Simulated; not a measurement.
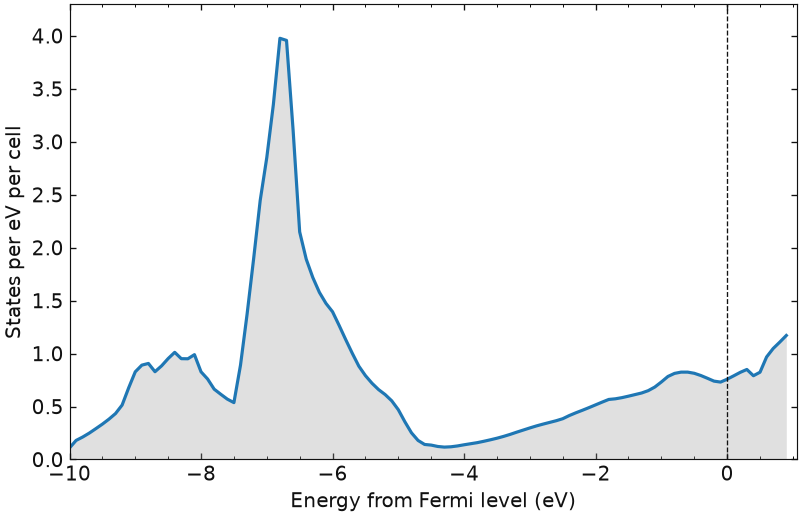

Density of states. Energies are counted from the Fermi level.

This input was run:

```yaml
crystal:
  lattice:
    - [0.0, 2.211323, 2.211323]
    - [2.211323, 0.0, 2.211323]
    - [2.211323, 2.211323, 0.0]
  atoms:
    - { symbol: Ta, position: [0.5, 0.5, 0.5] }
    - { symbol: "N", position: [0.0, 0.0, 0.0] }
kpoints:
  mp_grid: { grid: [10, 10, 10] }
scf:
  occupations: { method: fermi_dirac, width: 0.05 }
hamiltonian:
  xc: pbesol
  pseudopotentials: { kind: all_electron, lapw: { basis_error: 0.001 } }
output:
  forces: true
  stress: true
  eigenvalues: true
  dos: { projected: false, de: 0.1, e_range: [-10, 8] }
```

System: rocksalt TaN, space group Fm-3m (No. 225), 2 atoms in the primitive cell.

Level of theory: PBEsol, all-electron LAPW, no spin polarisation, no spin-orbit coupling, 10×10×10 k mesh in the self-consistent step, Fermi-Dirac smearing of 0.05 eV.

> Metal or insulator, and how many states lie at the Fermi level?

It is a metal. The density of states at the Fermi level is about 0.77 per eV and cell (mean within 0.25 eV), or 0.38 per atom.

The density of states comes from the program's own step for it, whose mesh and broadening can differ from those of the self-consistent step. Spin-orbit coupling is left out, which matters for Ta. The cell is at −11 GPa in this functional. The usual form of TaN is the ε phase (P-62m).

The run behind this (2 atoms in its input) needed 12 s of wall time on one thread of Arm Neoverse V1, with a peak memory of 0.33 GiB. Command: `dft run input.yaml --threads 1 --pin off --max-ram 3072MiB --backend cpu --events-out ev --progress --plain --runs-dir out`. The host was shared, and the program was a development build.
